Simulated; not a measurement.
Single-point calculation, with input and output: Sr₇Cl₈F₈ (part 1 of 2)

Sr₇Cl₈F₈ (defect cell, 23 atoms in the cell), computed with DFT PBE, scalar-relativistic, plane waves, PAW, no spin polarisation.

The structure derives from an entry of the Crystallography Open Database. It belongs to a series of runs on one base structure; here: half-way along the straight path, unrelaxed. Figures and captions count atoms from 1; the log counts them from 0 in places.

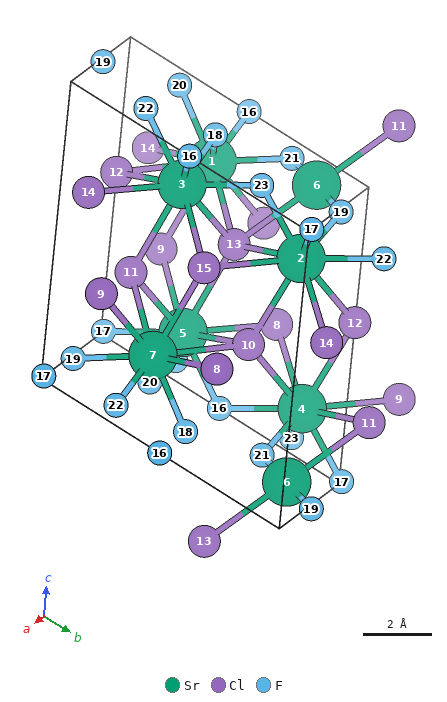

The structure (ball-and-stick view of the cell of the calculation, seen slightly off an axis; bonded neighbours outside the cell are drawn too; atoms are numbered from 1 in the order of the input).

**Input**
```yaml
crystal:
  lattice:
    - [-8.3329647837, 0.0, 0.0]
    - [0.0, 8.3329647837, 0.0]
    - [4.1664823918, -4.1664823918, -7.053542979]
  atoms:
    - { symbol: Sr, position: [0.1557267601, 0.4057267601, 0.8093470515] }
    - { symbol: Sr, position: [0.6536202914, 0.9036202914, 0.8093470515] }
    - { symbol: Sr, position: [0.6519650043, 0.4040714729, 0.8060364772] }
    - { symbol: Sr, position: [0.096379757, 0.846379757, 0.1906530065] }
    - { symbol: Sr, position: [0.0980350092, 0.3459285016, 0.1939635108] }
    - { symbol: Sr, position: [0.3749999775, 0.8750000164, -6.1e-09] }
    - { symbol: Sr, position: [0.5942732495, 0.3442732495, 0.1906530065] }
    - { symbol: Cl, position: [0.9374410651, 0.6772119971, 0.3646530622] }
    - { symbol: Cl, position: [0.9420002571, 0.1920002571, 0.3737714462] }
    - { symbol: Cl, position: [0.4317711891, 0.6817711891, 0.3737714462] }
    - { symbol: Cl, position: [0.4281433242, 0.1883723922, 0.3665157164] }
    - { symbol: Cl, position: [0.3182288173, 0.0682288173, 0.626228554] }
    - { symbol: Cl, position: [0.3218566907, 0.5616276102, 0.6334843009] }
    - { symbol: Cl, position: [0.8125588522, 0.0727879326, 0.6353467848] }
    - { symbol: Cl, position: [0.8079997368, 0.5579997368, 0.626228554] }
    - { symbol: F, position: [0.99736342, 0.4973633832, 0.9999999959] }
    - { symbol: F, position: [0.9929801078, 0.0081923146, 1.0111113997] }
    - { symbol: F, position: [0.4970808828, 0.4818686524, 0.9888886097] }
    - { symbol: F, position: [0.5125755988, 0.0125756591, 1.0000000134] }
    - { symbol: F, position: [0.2529190851, 0.2681312919, 1.0111113997] }
    - { symbol: F, position: [0.2374243543, 0.7374244147, 1.0000000134] }
    - { symbol: F, position: [0.7526366127, 0.2526365759, 0.9999999959] }
    - { symbol: F, position: [0.7570199572, 0.7418077268, 0.9888886097] }
basis:
  ecutwfc: 420
kpoints:
  mp_grid: { grid: [4, 4, 4] }
hamiltonian:
  xc: pbe
scf:
  occupations: { method: gaussian, width: 0.05 }
output:
  forces: true
  stress: true
  eigenvalues: true
  write_density: true
  write_potential: true
  elf: true
  volumetric_format: npy
```

Launched with:
```bash
dft run input.yaml --threads 4 --pin off --max-ram 9216MiB --backend cpu --events-out ev --progress --plain --runs-dir out
```

**What the program printed**
```
Warning: the atoms were moved onto the symmetric positions of the space group found under crystal.symmetry.tolerance 1.0e-5 (fractional; no operation is sought that the atoms, as they stand in a round, miss by more than twice it, and no atom is moved by as much as it), and the run uses the moved positions. Before a round's move an operation carried an atom to 1.08e-6 Å from where it should land, the largest such distance. Atom 7 (counting from 0) moved farthest, by 5.41e-7 Å; the longest move in fractions of the cell, of whichever atom, is 9.4e-3 of the tolerance, in 1 round. To run the atoms as typed, lower crystal.symmetry.tolerance until the operations that they miss are no longer found, or set crystal.symmetry.detect: false (a key that needs symmetry detection or time reversal refuses this as the deck is read). The positions used, in the order of the run's atom list: position: [0.15572675529999996, 0.4057267553, 0.8093470225]; position: [0.6536202672, 0.9036202672000001, 0.8093470225]; position: [0.65196499755, 0.40407148565, 0.8060364832000001]; position: [0.09637973279999999, 0.8463797328, 0.19065297750000001]; position: [0.09803500244999996, 0.34592851435, 0.19396351679999999]; position: [0.375, 0.875, -4.134451774380414e-17]; position: [0.5942732447, 0.34427324470000004, 0.19065297750000001]; position: [0.93744110645, 0.67721203225, 0.36465313870000005]; position: [0.9420002601749999, 0.192000260175, 0.3737714461]; position: [0.43177118592499997, 0.6817711859250001, 0.3737714461]; position: [0.42814331674999995, 0.18837239100000003, 0.36651570775000003]; position: [0.3182288140749999, 0.06822881407500002, 0.6262285539]; position: [0.32185668324999994, 0.561627609, 0.63348429225]; position: [0.81255889355, 0.07278796774999997, 0.6353468613000001]; position: [0.807999739825, 0.5579997398250001, 0.6262285539]; position: [0.99736340365, 0.49736340365000004, 1.0]; position: [0.992980075275, 0.008192293875000034, 1.0111113950000001]; position: [0.49708089887499995, 0.481868680275, 0.988888605]; position: [0.512575622225, 0.012575622225000048, 1.0]; position: [0.25291910112499993, 0.26813131972500004, 1.0111113950000001]; position: [0.23742437777499997, 0.737424377775, 1.0]; position: [0.7526365963499999, 0.25263659635, 1.0]; position: [0.757019924725, 0.741807706125, 0.988888605]; The lattice was moved too: crystal.lattice keeps the space group found at crystal.symmetry.tolerance 1.0e-5 only nearly: the operation that it misses by the most changes a squared length by the fraction 2.00e-11. The run uses the lattice that is a stretch of the typed one, with no rotation, onto the one that keeps every operation to a double's rounding (on a very oblique basis the stretch itself rounds by more); the deck's lattice vector that moved farthest moved by 4.61e-11 Å. To run the lattice as typed, set crystal.symmetry.detect: false, as for the atoms. crystal.lattice made exact, in Å and degrees: [[-8.3329647837, -5.2352805102449946e-23, 2.9534664397414425e-11], [5.2354487931286414e-23, 8.3329647837, 2.9534664397414445e-11], [4.166482391824999, -4.166482391824999, -7.053542979029536]]. Pasted over the deck's crystal.lattice, beside positions in fractional coordinates, it runs the same cell (given as lengths and angles, that cell in the form's own orientation, a rigid turn of the misfit's size from the one run here, for which a checkpoint.post_process_only pass over this run's state can be refused: where this run relaxes nothing, give such a pass this deck's own crystal.lattice, as typed; behind a relaxation, as crystal.lattice, the state's own cell, identity.cell in its checkpoint.json), and a matrix so pasted ends this notice, except on a very skew basis of the lattice, where the rounding of the pasted numbers themselves can read as a misfit: the cell is then moved again, and that move is told again. The lattice as run is in this notice's lattice.as_run_ang field (Run.prep()["deck_notices"] in Python, the deck_notice line of an events file, deck_notices of dft run --dry-run=json, or deck_notices in record.json in the deck's checkpoint.write directory).
Engine: dft, x86_64-unknown-linux-gnu
Pseudopotentials: kind: paw
Pseudopotential: Sr, paw, valence charge 10, recommended cutoff 420 eV (normal), Sr.paw
Pseudopotential: Cl, paw, valence charge 7, recommended cutoff 420 eV (normal), Cl.paw
Pseudopotential: F, paw, valence charge 7, recommended cutoff 420 eV (normal), F.paw
Functional definition: PBE
  parameter kappa = 0.804
  parameter beta = 0.06672455060314922
  exchange = pbe_x(kappa = kappa, mu = beta*pi^2/3)
  correlation = pbe_c(beta = beta)
Crystal: 23 atoms, lattice volume = 489.786 Å³
Basis set: ecut = 420 eV, 9571 PW (Γ), exchange–correlation on 120×120×128 points (8 copies of the dense FFT grid, shifted against one another)
Bands: 114, of which v1, the nominal top of the filled ones, is band 91 counted from 1 (90 counted from 0)
Symmetry: 4 space group operations
Space group: C2/m (ITA 12), of the structure as read, at distance tolerance 7.9e-5 Å
k-points: 24 of 64
Non-local potential: Sr, projectors of the file, l = 0: 3, l = 1: 2, l = 2: 2
Non-local potential: Cl, projectors of the file, l = 0: 2, l = 1: 2, l = 2: 2
Non-local potential: F, projectors of the file, l = 0: 2, l = 1: 2, l = 2: 1
PAW form: soft (Blöchl's): semilocal exchange-correlation on the pseudo side does not see the compensation charge
PAW one-centre angular grid: Sr, 110 points (default); XC on 64 Gauss nodes
PAW one-centre angular grid: Cl, 110 points (default); XC on 64 Gauss nodes
PAW one-centre angular grid: F, 110 points (default); XC on 64 Gauss nodes
Initial density: superposition of atomic densities (neutral atoms: chi_scale 0, normalization atom), corrected by the library's trained network
Initial wavefunctions: pseudopotential atomic-orbital guess
Functional: x = pbe(κ = 0.804, μ = 0.2195149727645171), c = pbe(β = 0.06672455060314922)
SCF iter   1: F=—  HF=-39946.148089 eV  |F-HF|=—  |Δ(HF+E_count)|=         —  Δρ=4.21e-2  dr2=1.19e1  ethr=1.77e-3  ⟨swp⟩=9.6  Hψ=15859  notcnv=0  defer=313
preconditioner: auto → Resta (q_TF=auto, 2.313 Å⁻¹)  ε∞=3.1  [insulator: Δε(μ)=0.518 eV  Ē_g=14.866 eV  σ=0.050 eV  W_gap=1.00  n_scr=104 (ndim 8)  ℏωp=21.5 eV  f_vac=0.060  D(μ)=0.00/eV (n_scr^D=0)  ε∞_Penn≈3.1]
SCF iter   2: F=—  HF=-39948.529530 eV  |F-HF|=—  |Δ(HF+E_count)|=    2.38e0  Δρ=4.83e-2  dr2=1.32e1  ethr=1.77e-3  ⟨swp⟩=4.5  Hψ=5640  notcnv=0  defer=446
preconditioner: auto → LDOS  [metal: Δε(μ)=0.006 eV  Ē_g=14.905 eV  σ=0.050 eV  W_gap=0.07  n_scr=104 (ndim 8)  ℏωp=21.5 eV  f_vac=0.060  D(μ)=30.55/eV (n_scr^D=298)  β→1.0]
SCF iter   3: F=—  HF=-39946.691502 eV  |F-HF|=—  |Δ(HF+E_count)|=    1.84e0  Δρ=2.91e-2  dr2=6.48e0  ethr=1.77e-3  ⟨swp⟩=4.5  Hψ=5450  notcnv=0  defer=406
SCF iter   4: F=—  HF=-39945.893292 eV  |F-HF|=—  |Δ(HF+E_count)|=   7.98e-1  Δρ=2.30e-2  dr2=4.36e0  ethr=1.77e-3  ⟨swp⟩=3.6  Hψ=3417  notcnv=0  defer=413
SCF iter   5: F=—  HF=-39945.442979 eV  |F-HF|=—  |Δ(HF+E_count)|=   4.50e-1  Δρ=1.68e-2  dr2=2.41e0  ethr=1.77e-3  ⟨swp⟩=3.0  Hψ=3381  notcnv=0  defer=408
SCF iter   6: F=—  HF=-39945.284783 eV  |F-HF|=—  |Δ(HF+E_count)|=   1.58e-1  Δρ=1.69e-2  dr2=1.73e0  ethr=1.32e-3  ⟨swp⟩=2.7  Hψ=2478  notcnv=0  defer=408
SCF iter   7: F=—  HF=-39945.591122 eV  |F-HF|=—  |Δ(HF+E_count)|=   3.06e-1  Δρ=1.90e-2  dr2=2.86e0  ethr=9.53e-4  ⟨swp⟩=3.0  Hψ=3397  notcnv=0  defer=408
SCF iter   8: F=—  HF=-39945.743799 eV  |F-HF|=—  |Δ(HF+E_count)|=   1.53e-1  Δρ=2.10e-2  dr2=3.32e0  ethr=9.53e-4  ⟨swp⟩=1.2  Hψ=3180  notcnv=0  defer=403
SCF iter   9: F=—  HF=-39945.675194 eV  |F-HF|=—  |Δ(HF+E_count)|=   6.86e-2  Δρ=2.07e-2  dr2=3.08e0  ethr=9.53e-4  ⟨swp⟩=2.0  Hψ=2364  notcnv=0  defer=403
SCF iter  10: F=—  HF=-39945.430258 eV  |F-HF|=—  |Δ(HF+E_count)|=   2.45e-1  Δρ=1.81e-2  dr2=2.29e0  ethr=9.53e-4  ⟨swp⟩=2.6  Hψ=2460  notcnv=0  defer=403
SCF iter  11: F=—  HF=-39945.325461 eV  |F-HF|=—  |Δ(HF+E_count)|=   1.05e-1  Δρ=1.69e-2  dr2=1.93e0  ethr=9.53e-4  ⟨swp⟩=1.5  Hψ=3189  notcnv=0  defer=398
SCF iter  12: F=—  HF=-39945.306076 eV  |F-HF|=—  |Δ(HF+E_count)|=   1.94e-2  Δρ=1.65e-2  dr2=1.83e0  ethr=9.53e-4  ⟨swp⟩=1.1  Hψ=2338  notcnv=0  defer=398
SCF iter  13: F=—  HF=-39945.359274 eV  |F-HF|=—  |Δ(HF+E_count)|=   5.32e-2  Δρ=1.72e-2  dr2=2.02e0  ethr=9.53e-4  ⟨swp⟩=1.0  Hψ=2336  notcnv=0  defer=398
SCF iter  14: F=—  HF=-39945.345269 eV  |F-HF|=—  |Δ(HF+E_count)|=   1.40e-2  Δρ=1.71e-2  dr2=2.00e0  ethr=9.53e-4  ⟨swp⟩=1.0  Hψ=2336  notcnv=0  defer=398
SCF iter  15: F=—  HF=-39945.318124 eV  |F-HF|=—  |Δ(HF+E_count)|=   2.71e-2  Δρ=1.64e-2  dr2=1.81e0  ethr=9.53e-4  ⟨swp⟩=1.0  Hψ=2336  notcnv=0  defer=398
SCF iter  16: F=—  HF=-39945.295955 eV  |F-HF|=—  |Δ(HF+E_count)|=   2.22e-2  Δρ=1.63e-2  dr2=1.73e0  ethr=9.53e-4  ⟨swp⟩=1.0  Hψ=2336  notcnv=0  defer=398
SCF iter  17: F=—  HF=-39945.258181 eV  |F-HF|=—  |Δ(HF+E_count)|=   3.78e-2  Δρ=1.74e-2  dr2=2.11e0  ethr=9.48e-4  ⟨swp⟩=2.4  Hψ=3261  notcnv=0  defer=391
SCF iter  18: F=—  HF=-39945.233520 eV  |F-HF|=—  |Δ(HF+E_count)|=   2.47e-2  Δρ=8.07e-3  dr2=4.92e-1  ethr=9.48e-4  ⟨swp⟩=1.0  Hψ=2346  notcnv=0  defer=391
SCF iter  19: F=—  HF=-39945.236420 eV  |F-HF|=—  |Δ(HF+E_count)|=   2.90e-3  Δρ=1.18e-2  dr2=1.03e0  ethr=2.71e-4  ⟨swp⟩=1.0  Hψ=2345  notcnv=0  defer=391
SCF iter  20: F=—  HF=-39945.253035 eV  |F-HF|=—  |Δ(HF+E_count)|=   1.66e-2  Δρ=1.34e-2  dr2=1.20e0  ethr=2.71e-4  ⟨swp⟩=2.2  Hψ=2452  notcnv=0  defer=391
SCF iter  21: F=—  HF=-39945.244802 eV  |F-HF|=—  |Δ(HF+E_count)|=   8.23e-3  Δρ=1.66e-2  dr2=1.92e0  ethr=2.71e-4  ⟨swp⟩=1.4  Hψ=3181  notcnv=0  defer=388
SCF iter  22: F=—  HF=-39945.222085 eV  |F-HF|=—  |Δ(HF+E_count)|=   2.27e-2  Δρ=1.68e-3  dr2=2.36e-2  ethr=2.71e-4  ⟨swp⟩=1.2  Hψ=2353  notcnv=0  defer=388
SCF iter  23: F=—  HF=-39945.221503 eV  |F-HF|=—  |Δ(HF+E_count)|=   5.82e-4  Δρ=1.05e-3  dr2=8.08e-3  ethr=1.30e-5  ⟨swp⟩=1.0  Hψ=2348  notcnv=0  defer=388
SCF iter  24: F=—  HF=-39945.221379 eV  |F-HF|=—  |Δ(HF+E_count)|=   1.24e-4  Δρ=5.03e-4  dr2=1.70e-3  ethr=4.44e-6  ⟨swp⟩=1.0  Hψ=2348  notcnv=0  defer=388
SCF iter  25: F=—  HF=-39945.221367 eV  |F-HF|=—  |Δ(HF+E_count)|=   1.23e-5  Δρ=1.71e-4  dr2=1.90e-4  ethr=9.33e-7  ⟨swp⟩=1.0  Hψ=2348  notcnv=0  defer=388
SCF iter  26: F=—  HF=-39945.221345 eV  |F-HF|=—  |Δ(HF+E_count)|=   2.12e-5  Δρ=5.33e-5  dr2=2.51e-5  ethr=1.04e-7  ⟨swp⟩=1.0  Hψ=2348  notcnv=0  defer=388
SCF iter  27: F=—  HF=-39945.221943 eV  |F-HF|=—  |Δ(HF+E_count)|=   5.98e-4  Δρ=3.42e-5  dr2=9.49e-6  ethr=1.38e-8  ⟨swp⟩=1.0  Hψ=2428  notcnv=0  defer=388
SCF iter  28: F=—  HF=-39945.221942 eV  |F-HF|=—  |Δ(HF+E_count)|=   9.30e-7  Δρ=1.91e-5  dr2=4.01e-6  ethr=5.21e-9  ⟨swp⟩=1.0  Hψ=2362  notcnv=0  defer=388
SCF iter  29: F=—  HF=-39945.221942 eV  |F-HF|=—  |Δ(HF+E_count)|=   1.85e-7  Δρ=1.24e-5  dr2=1.22e-6  ethr=2.20e-9  ⟨swp⟩=1.0  Hψ=2363  notcnv=0  defer=388
SCF iter  30: F=—  HF=-39945.221942 eV  |F-HF|=—  |Δ(HF+E_count)|=   5.97e-8  Δρ=7.12e-6  dr2=3.23e-7  ethr=6.72e-10  ⟨swp⟩=1.0  Hψ=2349  notcnv=0  defer=388
SCF iter  31: F=—  HF=-39945.221942 eV  |F-HF|=—  |Δ(HF+E_count)|=   2.49e-8  Δρ=5.06e-6  dr2=1.24e-7  ethr=1.77e-10  ⟨swp⟩=2.2  Hψ=3513  notcnv=0  defer=388
SCF iter  32: F=-39945.221942 eV  HF=-39945.221942 eV  |F-HF|=5.06e-8  |Δ(HF+E_count)|=   7.30e-9  Δρ=3.05e-6  dr2=6.62e-8  ethr=5.49e-11  ⟨swp⟩=20.8  Hψ=25001  notcnv=0
SCF 1 converged in 32 iterations: F = -39945.221942 eV  dr2 = 6.62e-8
  greatest PAW one-centre occupation: 0.987 electrons in one spin orbital (limit 2), on the Sr atom at site 5 (counted from 0), in its partial waves of l = 0
```

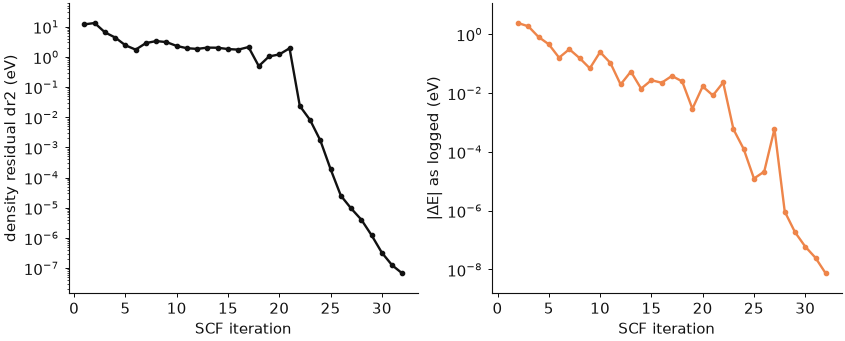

Convergence of the self-consistent field: density residual dr2 and size of the energy change against the SCF iteration. The residual lingers near 2 from about step 3 to 17 before it falls again.

```
SCF converged after 32 iterations
Free energy (F): -39945.221942 eV
Harris-Foulkes:  -39945.221942 eV  (|F-HF|=5.06e-8)
Internal energy: -39945.159329 eV  (E = F + TS)
E sigma→0 (E₀):  -39945.190635 eV
Entropy (-TS):   -0.062613 eV (-2.722 meV/atom)
Fermi energy:    3.604691 eV
--- Per-component energies (eV) ---
  E_band       = -1141.759428
  E_kinetic    = 4697.159617
  E_local      = -13339.775735  (includes V_loc(G=0)·N_el)
  E_nonlocal   = 2235.788659
  E_hartree    = 4501.873723
  E_xc         = -2723.136721
  E_vxc        = -2947.397388  (∫ρ·V_xc dr)
  E_paw        = -25743.901004  (= ΣΔE_a)
  E_vpaw       = -791.297407  (= ΣTr[D̂ρ^β])
  E_aug_tail   = 0.017332  (compensation charges beyond the density's cutoff)
  E_ewald      = -9573.185200
  E_smearing   = -0.062613  (= −TS)
  E_closure    = 0.000000  (closes the sum)
  Σ components = -39945.221942   (vs F -39945.221942, Δ=0.00e0)
```

Cost: the PBE single point behind this (23 atoms in its input) needed 35 s of wall time on 4 threads (processor not recorded). The program was a development build.
